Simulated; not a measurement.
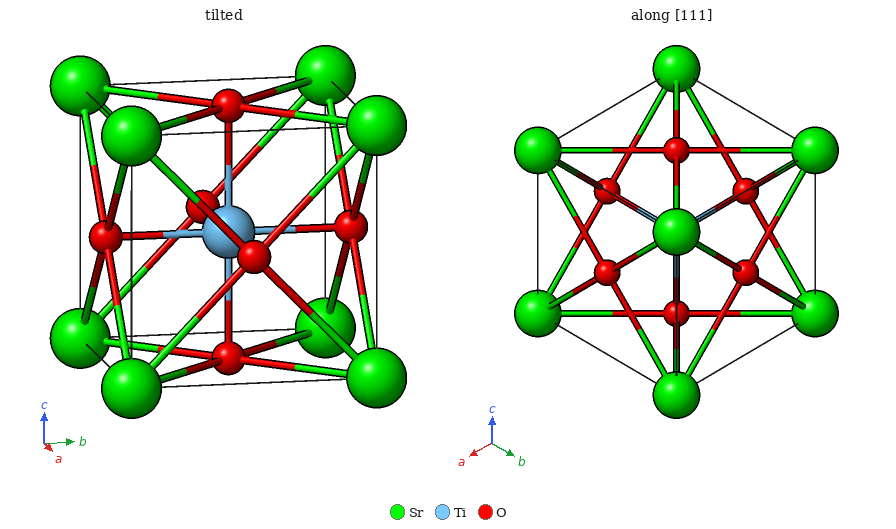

A ball-and-stick picture of a crystal structure, seen slightly off an axis and along [111]. The conventional unit cell is outlined; an atom on or near a face, edge or corner is repeated at each equivalent position.

In words:

Its composition is SrTiO$_{3}$. It is primitive tetragonal, space group P4/mmm (No. 123). One cell contains 1 Sr, 1 Ti, 3 O, 5 atoms in all. The Sr atoms are each bonded to twelve O in a cuboctahedral arrangement. Ti is coordinated by six O in an octahedral arrangement. The coordination shell of O holds four Sr and two Ti in a distorted octahedral arrangement. The bonds build a three-dimensional framework.

The cell started as a structure based on an entry of the Materials Project. It was relaxed with the program, DFT PBE, scalar-relativistic, plane waves, PAW under a constraint or pressure on the cell, so some stress remains.

At this level of theory the cell isn't at rest (compressed, at 4 GPa), so its distances can differ from those at equilibrium, the more so the softer the solid.

Time and hardware: the PBE cell relaxation behind this (5 atoms in its input) needed 5.2 s of wall time on 4 threads of Arm Neoverse V1, with a peak memory of 0.4 GiB. The host was shared with other jobs. The program was a development build.
